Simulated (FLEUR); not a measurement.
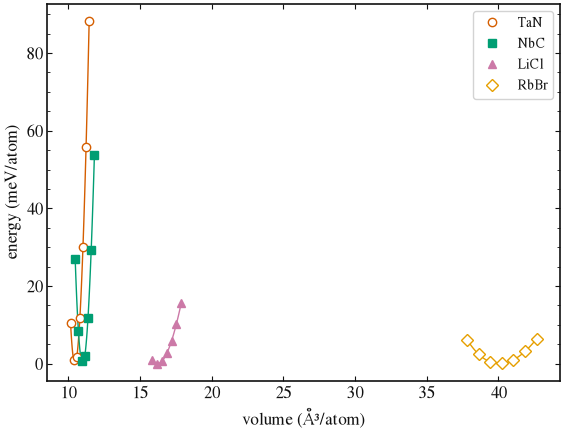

Plotted: energy against volume, with one curve for each compound, for LiCl, NbC, RbBr and TaN (all in space group Fm-3m (No. 225)).

How it was computed, with FLEUR MaX-R8.1 (later development tree): all-electron LAPW DFT, no spin polarisation; energies at scaled volumes of the given cell, shape and fractions fixed, counted from the fit's minimum, third-order Birch-Murnaghan fit. Level: PBEsol.

- occupations: Fermi–Dirac
- smearing width: 0.05 eV
- potentials: all electron

Settings that differ: TaN: k mesh 10×10×10; NbC: k mesh 10×10×10; LiCl: k mesh 9×9×9; RbBr: k mesh 7×7×7.

### Order the curves by fitted equilibrium volume, smallest first.

TaN 10.471, NbC 11.010, LiCl 16.225, RbBr 40.070 Å³/atom.

### Order the curves by fitted bulk modulus, smallest first.

RbBr 13.9, LiCl 35.1, NbC 320.6, TaN 354.7 GPa.

The computed values:

TaN:
```json
{"volume (Å³/atom)": "10.16", "energy (meV/atom)": "10.47"}
{"volume (Å³/atom)": "10.38", "energy (meV/atom)": "0.83"}
{"volume (Å³/atom)": "10.60", "energy (meV/atom)": "1.64"}
{"volume (Å³/atom)": "10.81", "energy (meV/atom)": "11.77"}
{"volume (Å³/atom)": "11.03", "energy (meV/atom)": "30.08"}
{"volume (Å³/atom)": "11.25", "energy (meV/atom)": "55.72"}
{"volume (Å³/atom)": "11.46", "energy (meV/atom)": "88.21"}
```

NbC:
```json
{"volume (Å³/atom)": "10.49", "energy (meV/atom)": "26.89"}
{"volume (Å³/atom)": "10.71", "energy (meV/atom)": "8.46"}
{"volume (Å³/atom)": "10.93", "energy (meV/atom)": "0.55"}
{"volume (Å³/atom)": "11.16", "energy (meV/atom)": "1.93"}
{"volume (Å³/atom)": "11.38", "energy (meV/atom)": "11.83"}
{"volume (Å³/atom)": "11.60", "energy (meV/atom)": "29.28"}
{"volume (Å³/atom)": "11.83", "energy (meV/atom)": "53.62"}
```

LiCl:
```json
{"volume (Å³/atom)": "15.86", "energy (meV/atom)": "0.94"}
{"volume (Å³/atom)": "16.20", "energy (meV/atom)": "0.01"}
{"volume (Å³/atom)": "16.53", "energy (meV/atom)": "0.62"}
{"volume (Å³/atom)": "16.87", "energy (meV/atom)": "2.62"}
{"volume (Å³/atom)": "17.21", "energy (meV/atom)": "5.87"}
{"volume (Å³/atom)": "17.55", "energy (meV/atom)": "10.23"}
{"volume (Å³/atom)": "17.88", "energy (meV/atom)": "15.59"}
```

RbBr:
```json
{"volume (Å³/atom)": "37.83", "energy (meV/atom)": "6.10"}
{"volume (Å³/atom)": "38.64", "energy (meV/atom)": "2.39"}
{"volume (Å³/atom)": "39.44", "energy (meV/atom)": "0.44"}
{"volume (Å³/atom)": "40.25", "energy (meV/atom)": "0.04"}
{"volume (Å³/atom)": "41.05", "energy (meV/atom)": "0.99"}
{"volume (Å³/atom)": "41.86", "energy (meV/atom)": "3.15"}
{"volume (Å³/atom)": "42.66", "energy (meV/atom)": "6.38"}
```
